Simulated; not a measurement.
Here is a crystal structure:

```
CELL_PARAMETERS angstrom
3.36200 0.00000 0.00000
0.00000 3.36200 0.00000
0.00000 0.00000 12.98300
ATOMIC_POSITIONS crystal
Bi 0.00000 0.00000 0.36300
Bi 0.50000 0.50000 0.13700
Pd 0.00000 0.00000 0.00000
Bi 0.50000 0.50000 0.86300
Bi 0.00000 0.00000 0.63700
Pd 0.50000 0.50000 0.50000
```

Describe what this structure looks like.

This is Bi$_{2}$Pd. Its lattice is body-centred tetragonal, its space group I4/mmm (No. 139). The cell has 6 atoms, namely 4 Bi, 2 Pd. Around each Bi lie four Bi and four Pd (3.36 Å to Bi, 2.97 Å to Pd). The Pd atoms are each bonded to eight Bi in a cubic arrangement at 2.97 Å. The contacts within bonding distance build Bi2Pd layers parallel to (001).

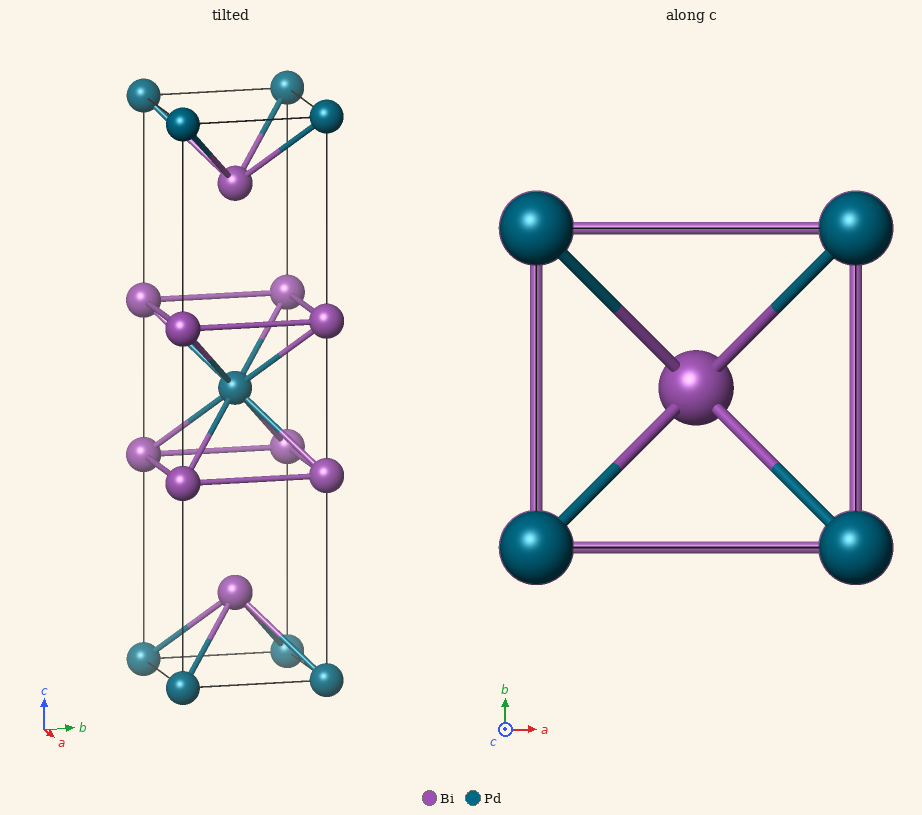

Shown here is a ball-and-stick view of the crystal, taken slightly off an axis and along the c axis. The frame is the conventional unit cell; atoms at its boundary are shown with their periodic copies. Colours: bismuth purple, palladium blue.

The structure comes from a structure as deposited in the Crystallography Open Database. Earlier steps of the study may have refined or changed the cell and positions. It was set up as input for a calculation with the program.

Timing: the PBE+D3(BJ) single point behind this (3 atoms in its input) lasted 0.01 s of wall time on one thread (processor not recorded). Launch command: `dft run input.yaml --threads 1 --pin off --max-ram 1331MiB --backend cpu --events-out ev --progress --plain --runs-dir out`. The program was a development build.
